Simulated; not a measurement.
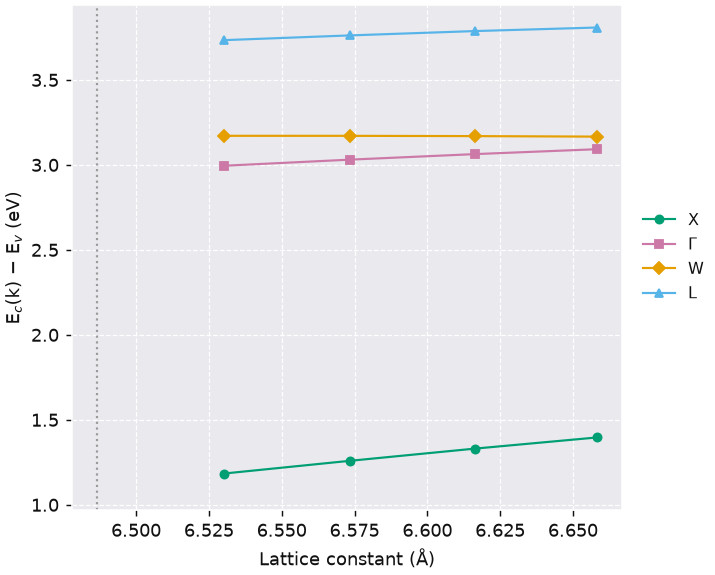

Lowest conduction level at each named k point, counted from the valence-band top at W. One run is left out (dotted line).

System: zincblende SnS, space group F-43m (No. 216), 2 atoms in the primitive cell. The cell is scaled uniformly. Method: PBE0, built-in PAW, no spin polarisation, no spin-orbit coupling, 4×4×4 k mesh, 420 eV cutoff, Fermi-Dirac smearing of 0.05 eV.

```csv
cell,X (eV),Γ (eV),W (eV),L (eV)
a = 6.530 Å,1.18,3.00,3.17,3.73
a = 6.574 Å,1.26,3.03,3.17,3.76
a = 6.616 Å,1.33,3.06,3.17,3.79
a = 6.658 Å,1.40,3.09,3.17,3.81
```

Question: What does the missing run, at a = 6.486 Å, give?

Answer: Fits through the other points against the logarithm of the volume give 1.11 eV at X, 2.96 eV at Γ, 3.17 eV at W and 3.71 eV at L (straight lines). The run itself gives 1.10, 2.95, 3.17 and 3.70 eV, within 0.01 eV of the estimates.

Spin-orbit coupling is left out, which matters for Sn. The k mesh is thin for exact exchange. The PAW data sets were made with another functional. The usual form of SnS is layered orthorhombic.

Wall-clock times with 2 atoms in the input: PBE0 single point (4 runs), 10 to 12 s each on 2 threads of Arm Neoverse V2; PBE0 band structure, 1.9 min on 2 threads of Intel Xeon Platinum 8375C (Ice Lake). This isn't a like-for-like benchmark. The hosts were shared, and the program was a development build.
